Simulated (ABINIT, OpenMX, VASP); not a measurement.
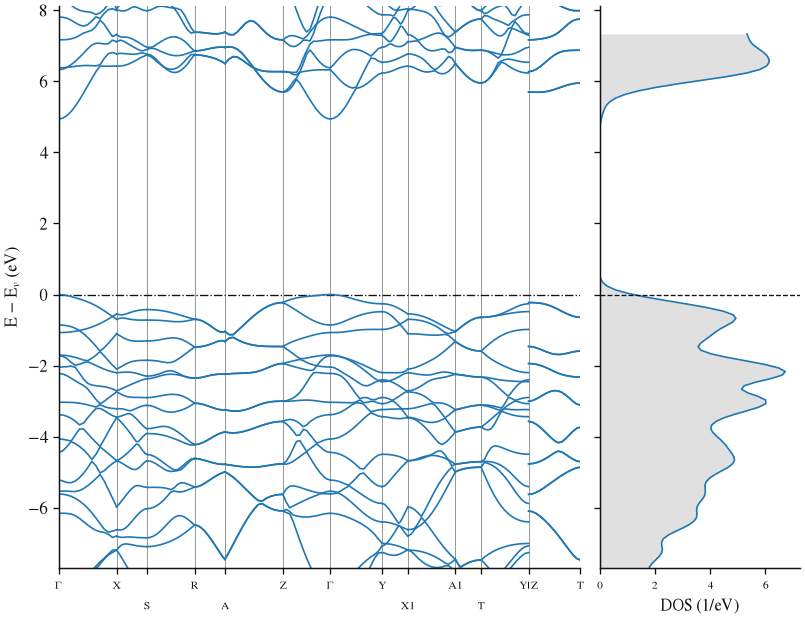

Band structure and density of states. Energies are counted from the top of the valence band. The DOS curve is built from the levels of the k mesh with Gaussians 0.55 eV wide, which also blur the band edges; ripples of that width can come from the mesh.

### Which system does the plot belong to?
A. MoPt, space group P-6m2 (No. 187), 2 atoms in the cell (a = 2.821 Å, c = 4.527 Å (hexagonal axes)); PBE
B. Si₂N₂O, space group Cmc2_1 (No. 36), 10 atoms in the primitive cell (a = 5.25 Å, b = 5.25 Å, c = 4.87 Å, α = 90.00°, β = 90.00°, γ = 63.45°); PBEsol
C. wurtzite CdSe, space group P6_3mc, 4 atoms in the cell (a = 4.300 Å, c = 7.020 Å (hexagonal axes)); PBE+SOC
D. GeS₂, space group P4_2/nmc, 6 atoms in the cell (a = 3.487 Å, c = 11.380 Å (tetragonal axes)); LDA

B. The material is gapped. The gap along this path is 4.94 eV and direct: both edges lie at Γ. The top valence level at Γ is a single band, not degenerate (spin aside). The top valence band spans 1.1 eV and the lowest conduction band 1.8 eV.

Method: PBEsol, VASP PAW PBE potentials, release 64 (Si, N, O), no spin polarisation, no spin-orbit coupling, 8×8×8 k mesh, 450 eV cutoff (VASP).

The PAW data sets were made with another functional. LDA, GGA and most meta-GGA functionals understate gaps. The cell comes from a database of computed structures, and whether it is the stable form of this composition wasn't checked. The cell was derived from a database entry in an earlier step, so it needn't be the measured one. In reduced coordinates of the cell that was run, X is (0.346, −0.346, 0), S is (0, −0.5, 0), R is (0, −0.5, −0.5), A is (0.346, −0.346, −0.5), Z is (0, 0, −0.5), Y is (−0.5, −0.5, 0), X1 is (−0.346, −0.654, 0), A1 is (−0.346, −0.654, −0.5) and T is (−0.5, −0.5, −0.5).

Wall time: LDA band structure in ABINIT (6 atoms), 10 min on one thread. The hosts were shared with other jobs.
